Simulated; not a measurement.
Take the following structure.

```
CELL_PARAMETERS angstrom
5.57238 0.00000 0.00000
0.00000 5.57238 0.00000
0.00000 0.00000 5.57238
ATOMIC_POSITIONS crystal
Ba 0.00000 0.00000 0.00000
O 0.50000 0.00000 0.00000
Ba 0.00000 0.50000 0.50000
O 0.50000 0.50000 0.50000
Ba 0.50000 0.00000 0.50000
O 0.00000 0.00000 0.50000
Ba 0.50000 0.50000 0.00000
O 0.00000 0.50000 0.00000
```

> Before looking at a picture, describe the arrangement of atoms.

Formula: BaO. Space group Fm-3m (No. 225), lattice face-centred cubic. It adopts the structure known as rock salt (NaCl type). The cell has 8 atoms, namely 4 Ba, 4 O. Each Ba atom is coordinated by six O in an octahedral arrangement at 2.79 Å. About every O there are six Ba in an octahedral arrangement at 2.79 Å. The bonds build a three-dimensional framework.

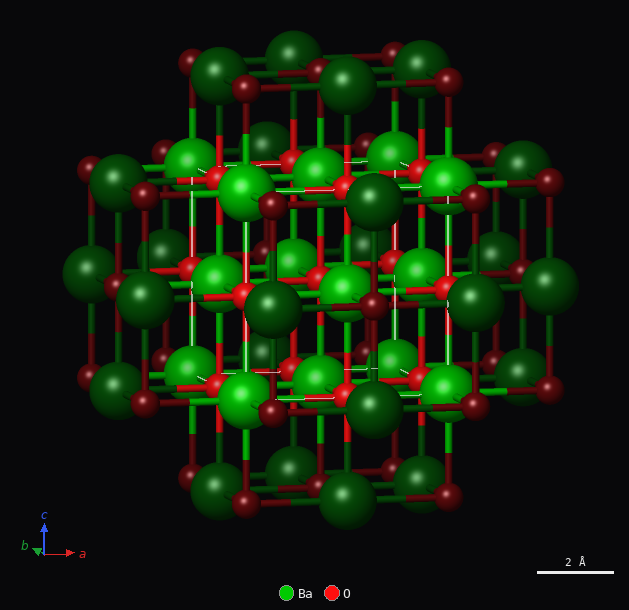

View slightly off an axis, drawn as a ball-and-stick model. The edges of the conventional unit cell are marked. Atoms of adjacent cells appear where they bond to atoms in the box, in fainter colours.

The starting point was a structure as deposited in the Crystallography Open Database. The cell was then strained or its atoms displaced on purpose. It went into a calculation with the program.

At this level of theory the cell isn't at rest (stretched, at -5 GPa), so its distances can differ from those at equilibrium, the more so the softer the solid.

The run behind this (2 atoms in its input) needed 8.3 s on one thread of Arm Neoverse V2, with a peak memory of 0.26 GiB. Launch command: `dft run input.yaml --threads 1 --pin off --max-ram 3072MiB --backend cpu --events-out ev --progress --plain --runs-dir out`. The host was shared, so the time is rough. The program was a development build.
